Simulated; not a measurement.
# ZrB: fixed spin moment, part 4 of 4

Aim: map the energy of ZrB against its total spin moment, held by a constraint, beside free and non-magnetic runs and runs in a field. Methods of the runs shown: PAW.

DFT r²SCAN; a database cell (COD). The steps go on from the part before.

### Step 12. Field of 200 T on the spins, PAW

input.yaml

```yaml
crystal:
  lattice:
    - [0.0, 2.325, 2.325]
    - [2.325, 0.0, 2.325]
    - [2.325, 2.325, 0.0]
  atoms:
    - { symbol: Zr, position: [0.0, 0.0, 0.0], spin: 0.05 }
    - { symbol: B, position: [0.5, 0.5, 0.5] }
magnetization:
  spin_polarized: true
  magnetic_field: 200
kpoints:
  mp_grid: { grid: [12, 12, 12] }
scf:
  occupations: { method: fermi_dirac, width: 0.05 }
  convergence: { dr2_threshold: 1.0e-10 }
  lower_state_search: "off"
hamiltonian:
  xc: r2scan
  pseudopotentials: { kind: paw }
output:
  forces: true
  stress: true
  eigenvalues: true
  write_density: true
  write_potential: true
  elf: true
  volumetric_format: npy
```

The run is started by

```bash
$ dft run input.yaml --threads 1 --pin off --max-ram 3072MiB --backend cpu --events-out ev --progress --plain --runs-dir out
```

The log of the run, shortened:

```text
[...]
Pseudopotentials: kind: paw
Pseudopotential: Zr, paw, valence charge 12, recommended cutoff 500 eV (meta_gga)
Pseudopotential: B, paw, valence charge 3, recommended cutoff 500 eV (meta_gga)
Functional definition: r2SCAN
[...]
Crystal: 2 atoms, lattice volume = 25.136 Å³
Basis set: ecut = 500 eV, 609 PW (Γ), exchange–correlation on 96×96×96 points (64 copies of the dense FFT grid, shifted against one another)
[...]
  atom   2  B      0.00000000    -0.00000000     0.00000000
[...]
--- Stress (GPa, compression-positive) ---
       36.710628      -0.000000      -0.000000
       -0.000000      36.710628       0.000000
       -0.000000       0.000000      36.710628
  P = ⅓ Tr σ = 36.7106 GPa (367.106 kbar)
--- Band table (eV; the first three rows and the last of 144) ---
  k-point 0 ↑: bands = ["-33.8633", "-10.8966", "-10.8966", "-10.8966", "5.6219", "16.7154", "16.7154", "16.7154", "18.4016", "18.4016", "18.5352", "18.5352"]
[...]
```

Run time: 19 s. Hardware: 1 thread of Arm Neoverse N1, shared host; peak memory 0.39 GiB.

Result: total moment 0.02 μB; site moments Zr1 0.00, B2 0.01 μB; pressure 36.71 GPa; no gap.

The fields are shown in the conventional cell of this run's space group, carried over from its grid by interpolation.

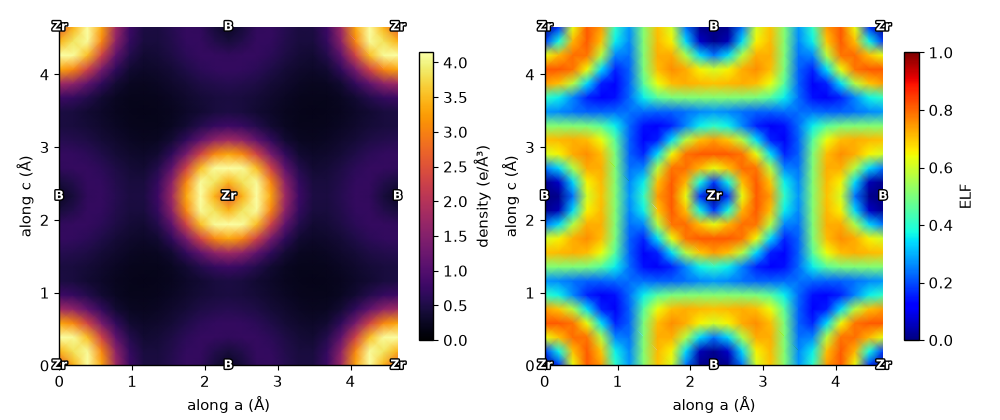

Density (left) and ELF (right) in a lattice plane of the grid's cell (edges 4.65 and 4.65 Å, at 0.000 of the third edge), which holds Zr and B. Only atoms in the plane are labelled. Both are smooth fields of the valence electrons: close to the nuclei they are not physical.

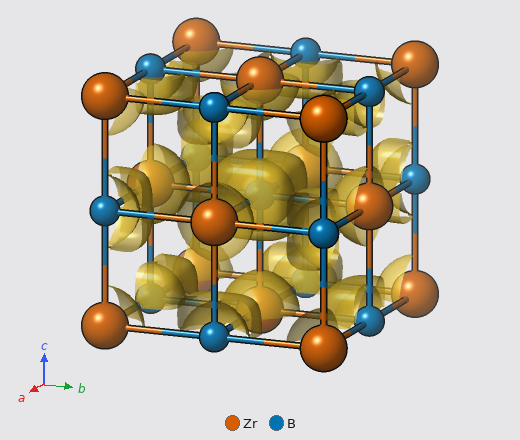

Surface of ELF = 0.71, drawn in one cell.

The highest ELF values outside the cores: 0.77 beside B, off the lines to its neighbours, 0.8 Å from B.

### Step 13. Field of 1000 T on the spins, PAW

Changes to input.yaml since step 12:

```diff
@@ -10,3 +10,3 @@
   spin_polarized: true
-  magnetic_field: 200
+  magnetic_field: 1000
 kpoints:
@@ -24,5 +24 @@
   eigenvalues: true
-  write_density: true
-  write_potential: true
-  elf: true
-  volumetric_format: npy
```

The run is started by

```bash
$ dft run input.yaml --threads 1 --pin off --max-ram 3072MiB --backend cpu --events-out ev --progress --plain --runs-dir out
```

The log of the run, shortened:

```text
[...]
[... 4 set-up lines as earlier in the session ...]
[...]
Crystal: 2 atoms, lattice volume = 25.136 Å³
Basis set: ecut = 500 eV, 609 PW (Γ), exchange–correlation on 96×96×96 points (64 copies of the dense FFT grid, shifted against one another)
[...]
  atom   2  B      0.00000000     0.00000000     0.00000000
[...]
--- Stress (GPa, compression-positive) ---
       36.678378       0.000000       0.000000
        0.000000      36.678378      -0.000000
        0.000000      -0.000000      36.678378
  P = ⅓ Tr σ = 36.6784 GPa (366.784 kbar)
--- Band table (eV; the first three rows and the last of 144) ---
  k-point 0 ↑: bands = ["-33.9164", "-10.9515", "-10.9515", "-10.9515", "5.5516", "16.6593", "16.6593", "16.6593", "18.3304", "18.3304", "18.4487", "18.4487"]
[...]
```

Wall time 17 s (1 thread of Arm Neoverse N1, shared host); peak memory 0.38 GiB.

Result: total moment 0.08 μB; site moments Zr1 0.02, B2 0.04 μB; pressure 36.68 GPa; no gap.

### Step 14. Field of 3000 T on the spins, PAW

Changes to input.yaml since step 13:

```diff
@@ -10,3 +10,3 @@
   spin_polarized: true
-  magnetic_field: 1000
+  magnetic_field: 3000
 kpoints:
```

The run is started by

```bash
$ dft run input.yaml --threads 1 --pin off --max-ram 3072MiB --backend cpu --events-out ev --progress --plain --runs-dir out
```

The log of the run, shortened:

```text
[...]
[... 4 set-up lines as earlier in the session ...]
[...]
Crystal: 2 atoms, lattice volume = 25.136 Å³
Basis set: ecut = 500 eV, 609 PW (Γ), exchange–correlation on 96×96×96 points (64 copies of the dense FFT grid, shifted against one another)
[...]
  atom   2  B      0.00000000     0.00000000    -0.00000000
[...]
--- Stress (GPa, compression-positive) ---
       36.699910      -0.000000      -0.000000
       -0.000000      36.699910      -0.000000
       -0.000000      -0.000000      36.699910
  P = ⅓ Tr σ = 36.6999 GPa (366.999 kbar)
--- Band table (eV; the first three rows and the last of 144) ---
  k-point 0 ↑: bands = ["-34.0476", "-11.0869", "-11.0869", "-11.0869", "5.3847", "16.5187", "16.5187", "16.5187", "18.1606", "18.1606", "18.2522", "18.2522"]
[...]
```

Run time: 17 s. Hardware: 1 thread of Arm Neoverse N1, shared host; peak memory 0.38 GiB.

Result: total moment 0.23 μB; site moments Zr1 0.05, B2 0.10 μB; pressure 36.70 GPa; no gap.

### Step 15. All runs together

The reference is each method's run without spin polarisation. Energies of runs in a field hold the field's term.

| run | method | energy from the method's reference (meV/atom) | total moment (μB) | largest site moment (μB) | cycles | time |
| --- | --- | --- | --- | --- | --- | --- |
| free moments from the typed start | PAW | 0.0 | 0.00 | 0.00 | 15 | 25 s |
| no spin polarisation | PAW | 0.0 | – | – | 6 | 6.2 s |
| total moment held at 0 μB | PAW | 0.0 | 0.00 | 0.00 | 7 | 5.3 s |
| total moment held at 0.1 μB | PAW | 1.7 | 0.10 | 0.05 | 12 | 14 s |
| total moment held at 0.2 μB | PAW | 7.2 | 0.20 | 0.09 | 13 | 19 s |
| total moment held at 0.35 μB | PAW | 22.5 | 0.35 | 0.15 | 11 | 13 s |
| total moment held at 0.5 μB | PAW | 43.8 | 0.50 | 0.21 | 11 | 12 s |
| total moment held at 0.75 μB | PAW | 102.1 | 0.75 | 0.32 | 11 | 12 s |
| total moment held at 1 μB | PAW | 195.9 | 1.00 | 0.43 | 11 | 12 s |
| total moment held at 1.4 μB | PAW | 430.5 | 1.40 | 0.58 | 11 | 16 s |
| field of 200 T on the spins | PAW | 0.0 | 0.02 | 0.01 | 16 | 19 s |
| field of 1000 T on the spins | PAW | -1.2 | 0.08 | 0.04 | 16 | 17 s |
| field of 3000 T on the spins | PAW | -10.4 | 0.23 | 0.10 | 15 | 17 s |

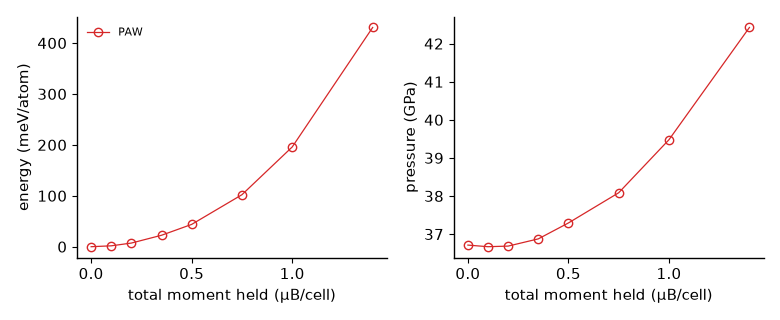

Energy and pressure against the moment held.

### Step 16. Results

What follows sums up all 4 parts.

```
               quantity          value
      free moment (PAW)   0.00 μB/cell
gain by magnetism (PAW)   0.0 meV/atom
  moment in 200 T (PAW)  0.017 μB/cell
```

By PAW the moments die away or gain nothing: the crystal is non-magnetic at this level. Among the values held (PAW) the energy is lowest at 0.00 μB (-0.0 meV/atom) and highest at 1.40 μB (+430.5). A field of 200 T moves the moment from 0.000 to 0.017 μB a cell, 0.086 μB per 1000 T if taken as linear, which it needn't be. Spin fluctuations and temperature are left out. The magnetic state is the one reached from the start moments in this cell; it needn't be the ground state. The k mesh (12×12×12) wasn't tested for convergence.
